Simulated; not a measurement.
**A point defect in ZnInGaO4: densities and their changes**

Supercell: a = 5.82 Å, b = 8.93 Å, c = 10.08 Å, α = 90.00°, β = 90.00°, γ = 102.55°.

All numbers below come from DFT PBE, scalar-relativistic, plane waves, PAW.

Core electrons are frozen (PAW), so the maps are meaningful between the atoms, not at the nuclei.

### 1. The defect

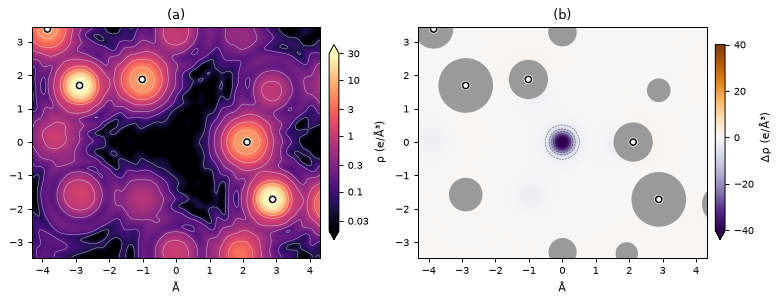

A point defect in ZnInGaO4, in a 42-site supercell (relaxed): (a) valence pseudo-density and (b) its difference from the perfect crystal, on a plane through the defect site (centre) and two of its neighbours; periodic copies of the defect may show near the edges. Circles mark nuclei; grey discs cover the cores in (b).

Host space group R3m; k mesh 2×2×1, Gaussian smearing of 0.05 eV; spin-polarised. The host cell comes from a database of computed structures, not from a measurement. Periodic copies of the defect are only 5.8 Å apart, so its states may overlap. The defect started at one place with small seeded moments; other sites and spin states weren't tried.

Question: Which defect is it: a gallium vacancy, an oxygen vacancy or an indium vacancy?

Answer: A gallium vacancy: the site holds no atom, and the density that its bonds or shells gave is missing. Counted by group (filled d shells left out), the cell holds 3 valence electrons fewer than the perfect one.

### 2. Spin

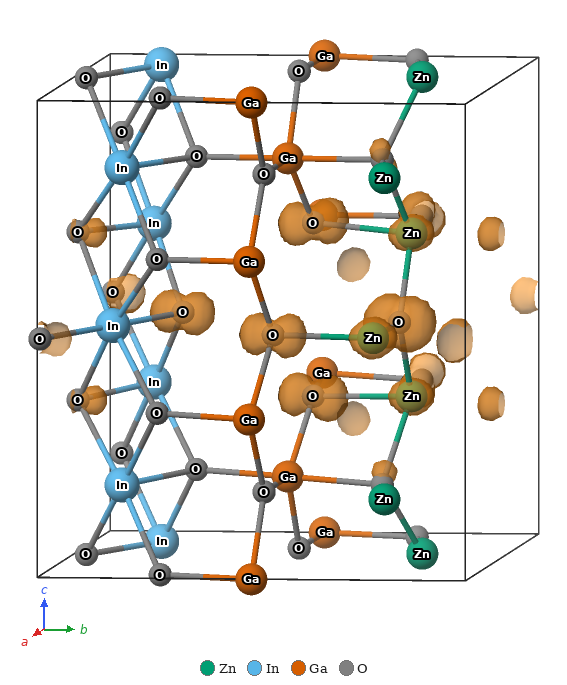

*A gallium vacancy in ZnInGaO4 (42-site supercell, relaxed). Spin density (up less down): orange surfaces at +0.1, none at −0.1 e/Å³, in the supercell (defect at the centre) seen slightly off an axis.*

Question: How large is the moment, and where does it sit?

Answer: The supercell carries 3.0 μB.
- The unpaired spin is partly localised: about 30 % of it stands above the even share that like atoms far from the site hold, and about 50 % lies on the five atoms within 2.5 Å of the site, out of 41. The largest shares are on one O atom 2.4 Å from the site (15 %), three O atoms 2.1 Å from the site (25 % together), one O atom 2.3 Å from the site (10 %) and one O atom 4.7 Å from the site (under 10 %).
- Shares are sums over atomic cells sized by the Bader volumes.
- The cell has no gap at its Fermi level, and in so small a cell a shallow state also piles up near the site, so this doesn't show a bound level.

### 3. Changing the charge

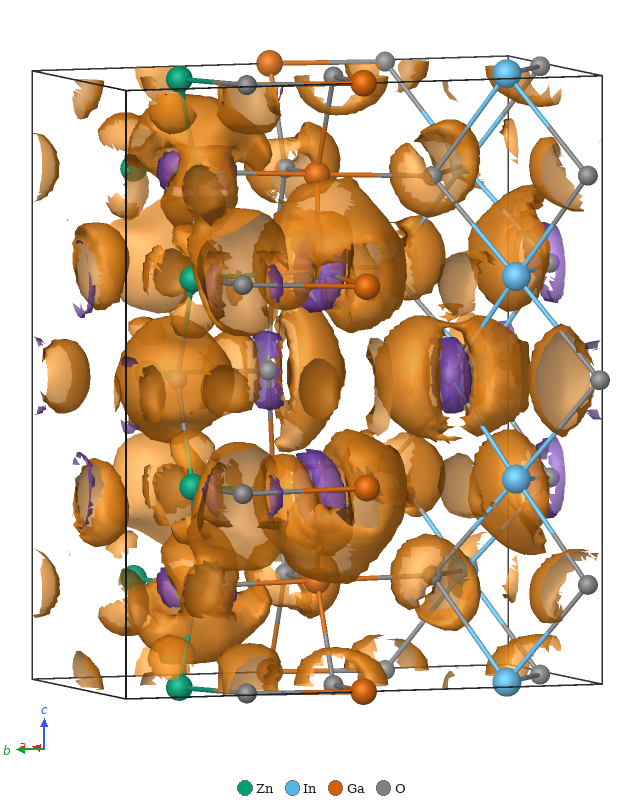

A gallium vacancy in ZnInGaO4 (42-site supercell, charge −1 at the neutral defect's positions). Change of density from the neutral defect, for each electron added, positive where density is gained: orange surfaces at +0.003 and purple ones at −0.003 1/Å³, in the supercell (defect at the centre) seen at an oblique angle (the regions close to the nuclei are left out). Cores are masked to 0.8 Å (Zn), 0.9 Å (In), 0.8 Å (Ga) and 0.6 Å (O).

Host space group R3m; k mesh 2×2×1, Gaussian smearing of 0.05 eV; spin-polarised; the charge is compensated by a uniform background, with no correction for the cell's size. The host cell comes from a database of computed structures, not from a measurement. Periodic copies of the defect are only 5.8 Å apart, so its states may overlap. The defect started at one place with small seeded moments; other sites and spin states weren't tried.

Question: Where does the charge come from or go?

Answer: The map is the change of the whole density, so it holds the host's screening as well as the carrier: under 10 % of it stands above the even share that like atoms far from the site hold, and about 25 % lies on the five atoms within 2.5 Å of the site, out of 41. The largest shares are on two O atoms 2.1 Å from the site (10 % together) and one O atom 2.3 Å from the site (under 10 %).
- Shares are sums over atomic cells sized by the Bader volumes.
- The moment goes from 3.0 to 2.0 μB.
- The moment changes by about one μB, so the electron added is of one spin; this alone doesn't say whether it belongs to the defect or to a host band.
- The neutral cell has no gap at its Fermi level: its highest electrons sit in a partly filled band, so moments needn't be whole; PBE's narrow gaps, its spreading of carriers and the small cell can add to this.

Run times: 2.1 min (neutral defect), 6.2 s (perfect supercell) and 2.2 min (charged defect), on 4 threads of Intel(R) Xeon(R) Platinum 8488C (Sapphire Rapids), on a shared host.
